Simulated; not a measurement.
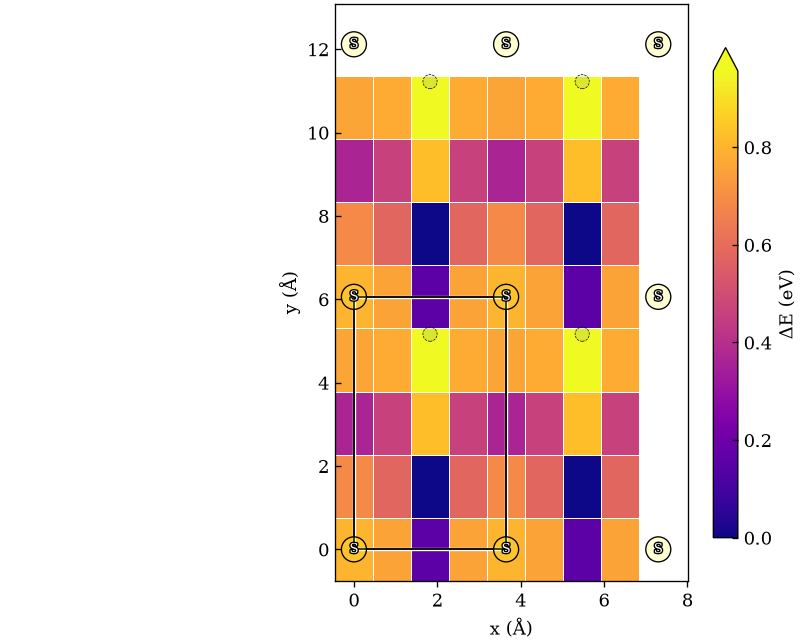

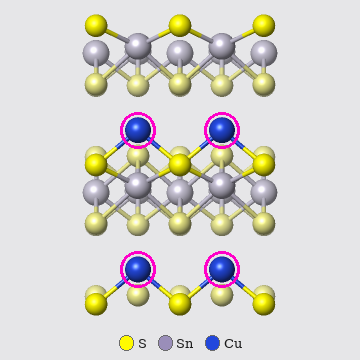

Energy landscape of Cu on a SnS₂(100) slab cut from the P-3m1 phase (9 atoms of substrate and one adsorbate in a 1 × 1 cell). One Cu atom a 1 × 1 cell is placed over a mesh of places on the rigid (1 0 0) surface, and only its height is relaxed. Places are given modulo a cell vector. The map is drawn in real space over the plane of the surface. The grid has 4 × 4 points. All energies are given in eV relative to the lowest grid point. At some places the adsorbate sinks to or below the level of the top layer. With one adsorbate in each 1 × 1 cell, its nearest image is 3.7 Å away, so neighbouring adsorbates interact. Method: DFT PBEsol, scalar-relativistic, plane waves, PAW.

The picture shows one coloured cell a grid point, labelled circles for the atoms of the top layer and small ones for the second layer, the outline of one cell of the 2 × 2 shown, one colour for all values above the top of the scale. The second picture is the structure at the lowest point; rings mark the moved atoms.

Q: Describe this landscape.

A: The lowest grid point is at a place at or below the level of the top layer, (2/4, 1/4) of the cell vectors. The highest grid point, (2/4, 3/4) of the cell vectors [nearest 1 Sn at 2.51 Å], lies 0.96 eV above the lowest. At the lowest point the adsorbate has 2 S at 2.38 Å as nearest neighbours, at the highest 1 Sn at 2.51 Å. Its relaxed height above the top atom is −0.17 Å at the lowest and 1.06 Å at the highest point.

The values on the grid:

| place along a₂ ↓, place along a₁ → | 0/4 | 1/4 | 2/4 | 3/4 |
| --- | --- | --- | --- | --- |
| 3/4 | 0.76 | 0.78 | 0.96 | 0.78 |
| 2/4 | 0.36 | 0.46 | 0.82 | 0.46 |
| 1/4 | 0.69 | 0.58 | 0.00 | 0.58 |
| 0/4 | 0.80 | 0.76 | 0.16 | 0.76 |
